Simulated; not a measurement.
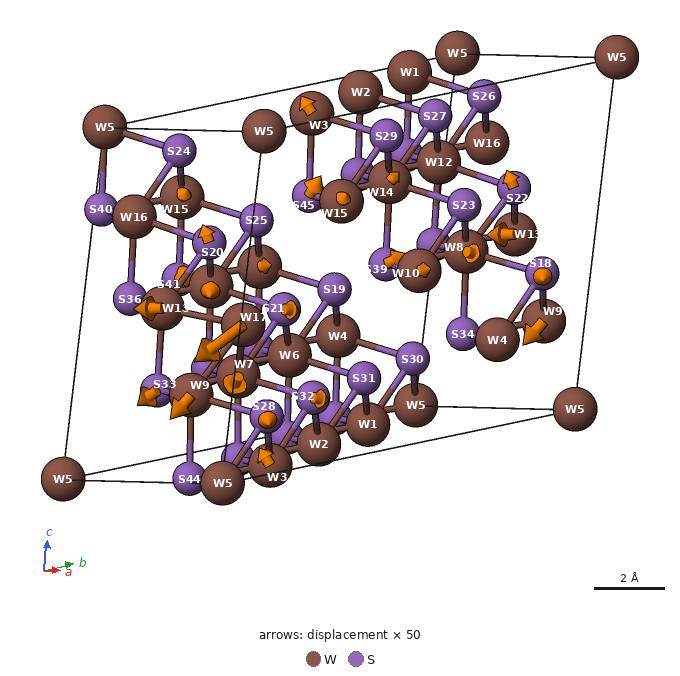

A relaxation of a defect cell of composition W17S31 (cell charge +1). The starting structure is drawn; orange arrows show the displacements, 50 times their true length.

The picture is a ball-and-stick view of the cell of the calculation, seen from a free direction.

Case: W on a S site (a), charge +1, atoms relaxed at the host's cell.

All numbers below come from DFT PBE, scalar-relativistic, plane waves, PAW. Set-up: plane-wave cutoff 420 eV; k-point mesh 2 × 2 × 2; occupations gaussian; smearing width 0.01 eV; mesh shifted by (0.5, 0.5, 0.5); collinear spin; atoms relaxed in a fixed cell; force threshold 0.025 eV/Å; at most 45 steps.

Which element moves most?

Answer. Tungsten: up to 0.040 Å, against 0.016 Å for sulfur.

What happened in the run?

Answer. After 1 accepted move (2 points after the start) the energy has fallen by 22.4 meV per cell of the calculation. Largest force component: 0.3 eV/Å at the start, 0.015 eV/Å at the end. The line search rejected the trial step at point 1 of the run, counted from 0. The largest move is that of a W atom, 0.040 Å along [−1 −1 −1]. Largest moves by element: W 0.040 Å, S 0.016 Å. The cell doesn't change. Some distances before and after: W–W 3.110 → 3.127 Å, S–W 2.432 → 2.445 Å, W–W 3.166 → 3.177 Å, W–W 3.210 → 3.200 Å. Cost: 6.9 min on 4 threads of Arm Neoverse V1 (shared host), peak memory 4.8 GiB.

Limits of the set-up: the cell is charged, on a uniform background, and energies carry no finite-size correction.
